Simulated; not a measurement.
**Run report: CrNi2, single-point calculation**

The run: single-point calculation of CrNi2 (6 atoms in the cell). Method and program: DFT PBE, scalar-relativistic, plane waves, PAW.

The structure derives from a Materials Project entry. It belongs to a series of runs on one base structure; here: antiferromagnetic, doubled cell, propagation vector (0, 0, 1/2).

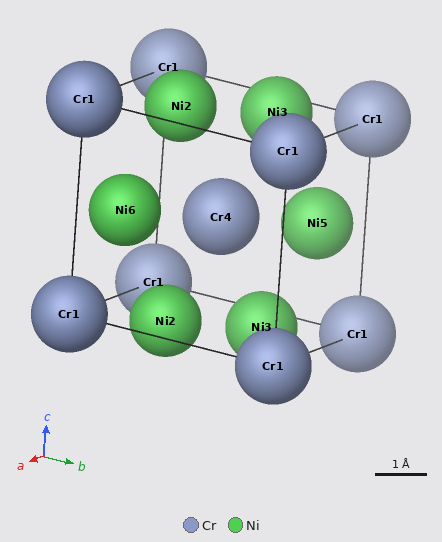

The input geometry (spheres-only view of the reduced cell, seen slightly off an axis; atoms are numbered from 1 in the order of the input). An atom can appear more than once, as a periodic image.

## Input file
```yaml
crystal:
  lattice:
    - [-1.22427981, 1.76621008, 3.67618988]
    - [1.22427981, -1.76621008, 3.67618988]
    - [2.44855962, 3.53242016, -7.35237976]
  atoms:
    - { symbol: Cr, position: [0.0, 0.0, 0.0], spin: 3.0 }
    - { symbol: Ni, position: [0.66655583, 0.66655583, 0.0] }
    - { symbol: Ni, position: [0.33344417, 0.33344417, 0.0] }
    - { symbol: Cr, position: [0.0, 0.0, 0.5], spin: -3.0 }
    - { symbol: Ni, position: [0.66655583, 0.66655583, 0.5] }
    - { symbol: Ni, position: [0.33344417, 0.33344417, 0.5] }
basis:
  ecutwfc: 420
kpoints:
  mp_grid: { grid: [20, 20, 10] }
hamiltonian:
  xc: pbe
scf:
  occupations: { method: gaussian, width: 0.1 }
  lower_state_search: "off"
output:
  forces: true
  stress: true
  eigenvalues: true
  populations: true
magnetization:
  spin_polarized: true
```

Run on 1 thread of INTEL XEON PLATINUM @ 2.30GHz (Emerald Rapids), 24 GiB of memory available, shared host.

Run as:
```bash
dft run input.yaml --threads 1 --pin off --max-ram 2560MiB --backend cpu --events-out ev --progress --plain --runs-dir out
```

## Output
```
Engine: dft, x86_64-unknown-linux-gnu
Pseudopotentials: kind: paw
Pseudopotential: Cr, paw, valence charge 14, recommended cutoff 420 eV (normal), Cr.paw
Pseudopotential: Ni, paw, valence charge 18, recommended cutoff 420 eV (normal), Ni.paw
Functional definition: PBE
  parameter kappa = 0.804
  parameter beta = 0.06672455060314922
  exchange = pbe_x(kappa = kappa, mu = beta*pi^2/3)
  correlation = pbe_c(beta = beta)
name one with --spill-dir DIR, on a local disk that has 1.11 GiB free on top of a fifth of its size, which is kept free (a 1 TiB disk: 205.91 GiB free)
with nothing else changed it takes a maximum of at least 2.95 GiB, with nothing to spare, and 3.24 GiB leaves up to a tenth: --max-ram 3.24GiB where that set the maximum, else more of the term that did, and with no share typed, where 3.24 GiB is over 0.88 of the host's memory or its container's limit, a share of 0.88 or more that holds the maximum too (--max-ram-frac F), where one does; The budget is ten elevenths of this run's memory maximum, which was set by `override`, `--max-ram`. Only more of that lifts it, as far as the next of its terms, where there is one: `probe`, the memory found free on the host or within its container's limit (plus what this process already holds); `hard-limit-fraction`, `--max-ram-frac`'s share of the host's memory or its container's limit, at most the whole. Or run on fewer --threads (every phase holds memory for each worker), or reduce the deck (k-points, bands, cutoff, basis.xc_grid; a resume cannot: its deck is fixed); --dry-run prints the memory plan (there is none under scf.eigensolver.kind: dense, nor of a phonons: deck that is refused for the q-mesh of its integrals; under relax.cell it leaves out what runs after the relaxation; the manual's page Python interface lists what else it leaves out, under The engine at run.memory_plan())
```

## Outcome

| quantity | value |
| --- | --- |
| outcome | refused by the program |
| space group (tolerance 0.01 Å) | Immm (71) |

The program refused the input: “memory limit exceeded: the `cold-start seed` phase needs 2.94 GiB against the run's memory maximum of 2.50 GiB; largest carriers: wavefunctions 2.52 GiB, unmodelled-tail allowance 0.28 GiB, plane-wave basis 0.08 GiB, ion tables 0.06 GiB, trial-orbital tables 0.00 GiB …”

Time and hardware: the PBE single point behind this (6 atoms in its input) lasted 7.8 s of wall time on one thread of Intel Xeon Platinum 8581C (Emerald Rapids). The machine was shared, and the program was a development build.
